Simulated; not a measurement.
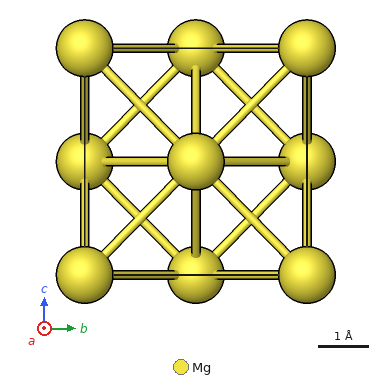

Ball-and-stick drawing of the structure, looking along the a axis. The wireframe shows the drawn cell (a repeat of the simulation cell).

The cell measures a = 4.49 Å, b = 4.49 Å, c = 4.58 Å, α = 90.00°, β = 90.00°, γ = 90.00°.

Sticks mark Mg–Mg up to 3.44 Å (cut-off distances).

The composition is Mg.

### Is the bonded network molecular, chain-like, layered or three-dimensional?

The bonds build a three-dimensional framework.

### Which symmetric structure lies closest to this one?

Strictly the space group is I4/mmm (No. 139, within 0.01 Å). It is a distorted form of a face-centred cubic structure, space group Fm-3m (No. 225) within 0.25 Å: face-centred cubic (Cu type).

The initial geometry was a structure listed in the Materials Project. The cell was then strained or its atoms displaced on purpose. It was the input of a calculation with the program.

The run behind this took 3.3 s (wall time) on one thread of Arm Neoverse V2, with a peak memory of 0.34 GiB. The host was shared, and the program was a development build.
